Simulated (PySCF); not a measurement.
**A series of single points on Pb**

System: Pb (Im-3m, 1 atom in the cell).
Method: Kohn-Sham DFT of a periodic cell in Gaussian orbitals, PBE, DZVP-MOLOPT-SR/GTH-PBE, no spin polarisation (PySCF 2.14.0).

The 7 runs differ only in the geometry, by an even scaling of the cell at fixed fractional positions. The structure derives from a Materials Project entry.

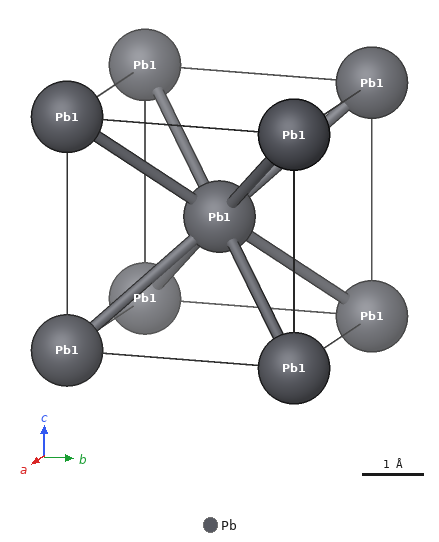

Figure 1. The structure of run 4 (ball-and-stick view of the cell 2 times as large as that of the calculation, set on its symmetry axes, seen slightly off an axis; atoms are numbered from 1 in the order of the input).

**Input of run 4**
```python
import json
import numpy as np
from pyscf.pbc import gto, scf, dft, df

cell = gto.Cell()
cell.a = '''
 -1.9796595667    1.9796595667    1.9796595667
  1.9796595667   -1.9796595667    1.9796595667
  1.9796595667    1.9796595667   -1.9796595667'''
cell.atom = '''
Pb   0.0000000000    0.0000000000    0.0000000000'''
cell.unit = 'A'
cell.basis = 'DZVP-MOLOPT-SR-GTH-q4'
cell.pseudo = 'GTH-PBE-q4'
cell.ke_cutoff = 58  # hartree
cell.exp_to_discard = 0.02
cell.precision = 1e-08
cell.space_group_symmetry = True
cell.symmorphic = False
cell.max_memory = 2940  # MB
cell.verbose = 4
cell.build()

res = {}
kpts = cell.make_kpts([9, 9, 9], space_group_symmetry=True, time_reversal_symmetry=True)
cell.space_group_symmetry = False  # the mesh holds the operations; no search on the supercells of the integral code
mf = dft.KRKS(cell, kpts, xc='pbe')
mf = mf.multigrid_numint()
mf = mf.smearing(sigma=0.00183747, method='fermi')  # hartree
mf.conv_tol = 1e-07
mf.max_cycle = 60

mf.kernel()
res.update(converged=bool(mf.converged), e_tot=mf.e_tot, nelec=cell.nelectron, nao=cell.nao, mesh=list(map(int, cell.mesh)), a=cell.lattice_vectors().tolist(), coords=cell.atom_coords().tolist(),
           mo_energy=[np.real(x).tolist() for x in mf.mo_energy], mo_occ=[np.real(x).tolist() for x in mf.mo_occ])
res.update(e_free=mf.e_free, e_zero=mf.e_zero)
res.update(kpts=kpts.kpts_scaled_ibz.tolist(), weights=kpts.weights_ibz.tolist())
res['parts'] = {k: float(np.real(v)) for k, v in mf.scf_summary.items() if np.isscalar(v)}
json.dump(res, open('results.json', 'w'))
if not mf.converged:
    raise SystemExit('SCF not converged')

print('levels (eV)')
for i, kp in enumerate(res['kpts'][:40]):
    print('k %7.4f %7.4f %7.4f  ' % tuple(kp), ' '.join('%.3f' % (x * 27.211386) for x in res['mo_energy'][i][:7]))

mf = mf.to_khf()  # unfold to the whole mesh
kpts = mf.kpts
# Mulliken populations
dm, s = np.asarray(mf.make_rdm1()), np.asarray(mf.get_ovlp())
sites = cell.aoslice_by_atom()[:, 2:]
tot = np.einsum('kij,kji->i', dm, s).real / len(kpts)
res['mulliken'] = [cell.atom_charge(i) - tot[a0:a1].sum() for i, (a0, a1) in enumerate(sites)]
print('Mulliken charges', np.round(res['mulliken'], 5))

# density of states, Gaussians of 0.15 eV
e = np.asarray(mf.mo_energy).real.reshape(1, -1) * 27.211386
ef = mf.get_fermi()
ef = np.max(ef) * 27.211386
x = np.arange(-15, 10.01, 0.1) + round(ef, 1)
dos = np.exp(-((x[:, None, None] - e) / 0.15) ** 2 / 2).sum(-1).T / (0.15 * np.sqrt(2 * np.pi) * len(kpts)) * 2
res.update(dos_e=x.tolist(), dos=dos.tolist())
for a, b in zip(x[::5], dos.T[::5]):
    print('%8.2f' % a, ' '.join('%9.4f' % y for y in b))

# density on a uniform mesh
grids = dft.gen_grid.UniformGrids(cell)
grids.mesh = [19, 19, 19]
grids.build()
ni = dft.numint.KNumInt()
rho = [ni.get_rho(cell, x, grids, kpts) for x in [dm]]
np.save('rho.npy', np.reshape(rho, (-1, *grids.mesh)))
res['done'] = True
json.dump(res, open('results.json', 'w'))
```

Command:
```bash
OMP_NUM_THREADS=2 python -u run.py > log
```

Lattice vectors (Å) and fractional positions of run 4:
```
  -1.979660    1.979660    1.979660
   1.979660   -1.979660    1.979660
   1.979660    1.979660   -1.979660
Pb  0.000000  0.000000  0.000000
```

Run 3 has the same physical settings and fractional positions; its lattice vectors (Å) are:
```
  -1.966373    1.966373    1.966373
   1.966373   -1.966373    1.966373
   1.966373    1.966373   -1.966373
```

**Results, with one run withheld**

| run | volume per atom (Å³) | free energy per atom, from the lowest run given (meV) |
| --- | --- | --- |
| 1 | 29.172 | 30.07 |
| 2 | 29.792 | 16.48 |
| 3 | 30.413 | ? |
| 4 | 31.034 | 1.91 |
| 5 | 31.654 | 0.00 |
| 6 | 32.275 | 1.08 |
| 7 | 32.896 | 4.76 |

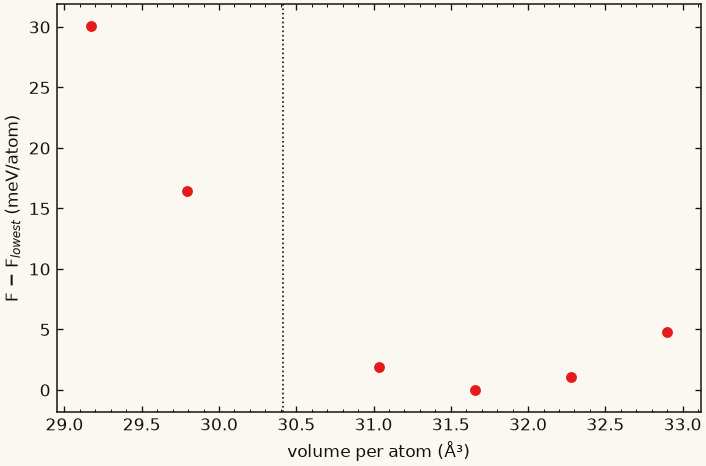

Figure 2. Free energy per atom of the runs given; the dotted line marks run 3.

Estimate the energy of run 3 from the others.

A cubic polynomial in V^(−2/3) (the Birch–Murnaghan form), fitted to the 6 runs given, misses them by at most 0.01 meV per atom. With x = V^(−2/3) − 0.10114 Å⁻², it reads F = 1.6177 + 2414.1 x + 8.9803e+05 x² + 7.1365e+06 x³ (meV per atom). At run 3 it gives 7.26 meV per atom, and the run itself gives 7.25. The fit has its minimum at 31.730 Å³ per atom, where V d²F/dV² gives 38.8 GPa: the bulk modulus at this level, since symmetry fixes the shape and the positions.

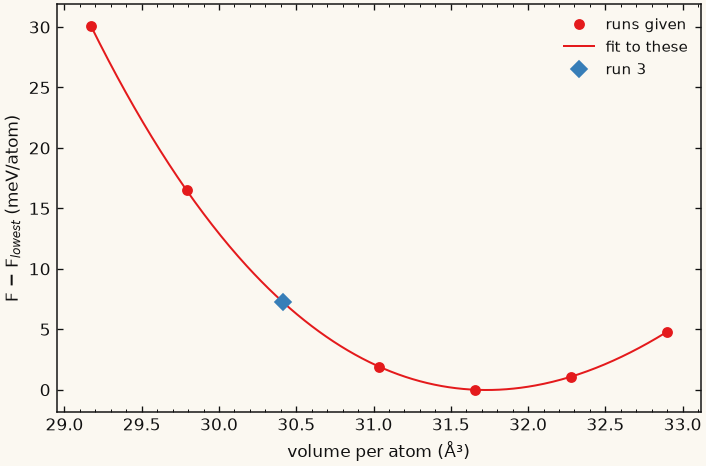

Figure 3. The fit and the withheld run.

**Output, shortened to warnings, some set-up lines, iterations and results (run 3)**
```
k-points in IBZ                         weights
[...]
cycle= 1 E= -3.57280116979127  delta_E= -0.0576  |g|= 0.0384  |ddm|= 9.56
cycle= 2 E= -3.57282345988822  delta_E= -2.23e-05  |g|= 0.00102  |ddm|= 0.369
cycle= 3 E= -3.57282362138938  delta_E= -1.62e-07  |g|= 4.16e-05  |ddm|= 0.0063
cycle= 4 E= -3.57282361367219  delta_E= 7.72e-09  |g|= 4.88e-08  |ddm|= 0.000433
    sigma = 0.00183747  Optimized mu = 0.211684383912  entropy = 0.0839849326876
nelec by numeric integration = 3.9999999999999987
    Total E(T) = -3.57282361366442  Free energy = -3.57297793345868  E0 = -3.57290077356155
Extra cycle  E= -3.57282361366442  delta_E= 7.77e-12  |g|= 1.39e-09  |ddm|= 4.22e-07
converged SCF energy = -3.57282361366442
levels (eV)
k  0.0000  0.0000  0.0000   -5.912 13.584 13.584 13.584 19.331 19.331 19.331
k  0.5556  0.4444 -0.0000   -2.465 2.097 9.439 11.382 13.646 14.886 25.175
k  0.5556  0.5556  0.4444   0.310 5.271 5.583 5.583 10.394 11.179 29.705
k  0.6667  0.3333 -0.0000   -3.790 4.477 10.067 11.823 14.277 15.428 23.007
k  0.6667  0.4444  0.4444   -0.087 4.784 4.784 7.058 11.709 11.709 24.692
k  0.6667  0.5556  0.4444   -0.634 4.271 6.174 6.773 11.465 13.619 24.319
k  0.6667  0.6667  0.3333   -1.758 5.604 6.763 6.763 11.304 16.560 24.871
k  0.6667  0.6667  0.6667   -1.452 3.613 3.613 9.930 17.157 20.421 20.421
k  0.7778  0.2222 -0.0000   -4.969 7.696 11.238 12.570 15.746 16.594 21.472
k  0.7778  0.4444  0.4444   -0.912 3.472 5.234 8.960 13.507 14.773 19.637
k  0.7778  0.5556  0.3333   -1.649 4.230 5.939 8.752 12.699 16.837 20.076
k  0.7778  0.5556  0.4444   -1.602 3.130 7.272 8.338 14.056 17.297 19.556
k  0.7778  0.6667  0.3333   -2.845 5.249 7.863 8.496 12.978 19.724 20.240
k  0.7778  0.6667  0.5556   -1.943 2.847 5.624 10.143 16.208 19.230 22.791
k  0.7778  0.7778  0.2222   -3.991 7.502 8.972 8.972 13.346 21.621 21.645
k  0.7778  0.7778  0.4444   -3.123 4.389 6.837 10.592 16.275 18.000 23.596
k  0.7778  0.7778  0.7778   -1.477 3.701 5.350 5.350 23.811 23.811 26.745
k  0.8889  0.1111 -0.0000   -5.697 11.258 12.705 13.291 18.298 18.351 20.783
k  0.8889  0.4444  0.3333   -1.457 3.322 4.628 11.059 15.882 15.911 18.314
k  0.8889  0.4444  0.4444   -1.643 2.440 6.418 10.509 15.148 17.409 19.308
k  0.8889  0.5556  0.3333   -2.487 3.700 6.797 10.614 15.126 16.483 20.793
k  0.8889  0.5556  0.4444   -2.244 2.363 8.635 10.031 15.368 16.268 20.286
k  0.8889  0.5556  0.5556   -2.044 1.894 7.945 10.546 14.632 17.052 23.951
k  0.8889  0.6667  0.2222   -3.767 5.944 8.128 10.765 14.841 16.942 22.147
k  0.8889  0.6667  0.3333   -3.549 4.688 9.241 10.420 15.473 16.863 18.815
k  0.8889  0.6667  0.4444   -2.936 3.281 8.279 10.779 14.921 17.222 21.890
k  0.8889  0.7778  0.2222   -4.721 7.778 10.377 11.049 15.683 18.115 19.202
k  0.8889  0.7778  0.3333   -4.249 6.001 9.298 11.437 15.815 17.507 20.666
k  0.8889  0.7778  0.6667   -1.566 3.079 4.930 7.469 20.325 22.419 25.563
k  0.8889  0.7778  0.7778   -2.215 3.542 5.860 7.771 20.011 21.414 25.692
k  0.8889  0.8889  0.1111   -5.452 10.686 11.821 11.821 17.304 19.849 19.866
[...]
```

Notes: Spin–orbit coupling is left out, which matters for Pb.

Run times: 7 timed runs behind this needed 83 s to 1.9 min of wall time each (median 1.7 min), on 2 threads of Intel Xeon at 2.5 GHz (Skylake/Cascade Lake). The hosts were shared with other jobs.
